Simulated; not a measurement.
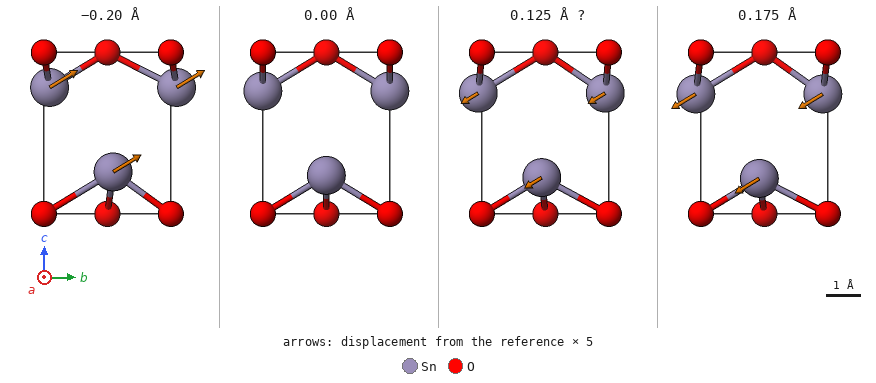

Energy scan for solid SnO (P4/nmm), in which the whole Sn sublattice is shifted rigidly, towards the nearest copy of atom 3 (O) at 2.224 Å, all else fixed. The picture is a ball-and-stick view of the cell of the calculation, repeated 2 × 1 × 1 with one cell outlined, seen along the a axis. Orange arrows: displacements from the reference.

All numbers below come from DFT PBE, scalar-relativistic, plane waves, PAW. (plane-wave cutoff 420 eV; k-point mesh 12 × 12 × 10; occupations gaussian; smearing width 0.15 eV; no spin polarisation). Energies (free energies at the smearing named) are counted from the cell as listed in its source, which wasn't relaxed.

| displacement (Å) | ΔE (meV/cell) |
| --- | --- |
| −0.200 | 208.5 |
| −0.100 | 49.1 |
| 0.000 | 0.0 |
| 0.025 | 3.0 |
| 0.050 | 12.1 |
| 0.075 | 27.4 |
| 0.125 | ? |
| 0.150 | 113.3 |
| 0.175 | 156.7 |

Q: Estimate the missing energy from the other rows, and compare with the calculation.

A: A straight line between the two neighbours gives 84.7 meV/cell. A cubic through the four nearest rows (0.050, 0.075, 0.150, 0.175) gives, with Lagrange weights, (−0.2000)(12.1) + (0.5000)(27.4) + (1.0000)(113.3) + (−0.3000)(156.7) = 77.6 meV/cell. The calculation gives 77.6 meV/cell, so the cubic is right to the digits shown and the straight line 7.1 meV/cell too high, as the curve bends upwards here.

The whole profile:

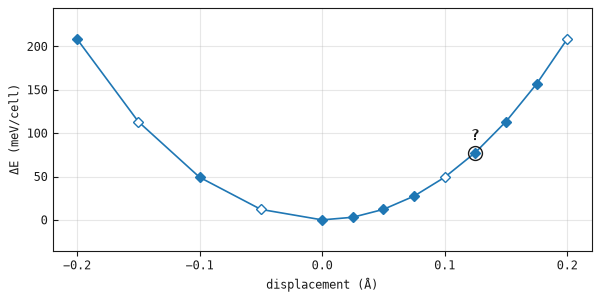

Limits of the set-up: without a dispersion correction the spacing of layers or molecules that only dispersion holds together is unreliable.

Timing: 9 of the runs behind this (PBE single point; inputs of 4 atoms) took 9.9 to 65 s of wall time each (median 48 s), on one thread of Intel Xeon 6975P-C (Granite Rapids) or Intel Xeon Platinum 8375C (Ice Lake). Launch command: `dft run input.yaml --threads 1 --pin off --max-ram 2560MiB --backend cpu --events-out ev --progress --plain --runs-dir out`. The hosts were shared with other jobs. The program was a development build.
